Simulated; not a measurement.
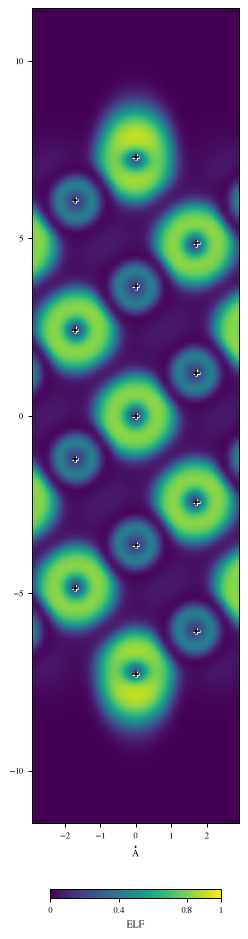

The electron localisation function on a plane through atoms (crosses mark nuclei in the plane).

The calculation used DFT r2SCAN, scalar-relativistic, plane waves, PAW.

Candidates:
A. Ti₂C, a = 3.08 Å, b = 3.08 Å, c = 14.46 Å, α = 90.00°, β = 90.00°, γ = 120.00°. Space group R-3m; a cell that goes back to a database of computed crystals (as listed there, or changed since), not necessarily the ambient phase; computed without spin polarisation.
B. Mg₆O₇ (slab), a = 2.97 Å, b = 2.97 Å, c = 29.56 Å, α = 90.00°, β = 90.00°, γ = 120.00°. Changed on purpose from its base cell (repeats removed: -1); not relaxed (largest force 1.0 eV/Å).

Question: Which candidate gave the map?

Answer: Candidate B: Mg₆O₇ on the (110) plane of the calculation cell, a cut from vacuum to vacuum, which holds O and Mg. Mg–O (2.10 Å): the ELF peaks at about 0.85 in the valence shell of O, 0.6 Å from its nucleus, and is about 0.35 at the midpoint.

Wall times: r2SCAN single point (13 atoms), 35 s on one thread of Intel Xeon Gold 6455B (Sapphire Rapids); r2SCAN cell relaxation (3 atoms), 8.5 min on one thread of AMD EPYC 7571. This isn't a like-for-like benchmark. The hosts were shared with other jobs. The program was a development build.
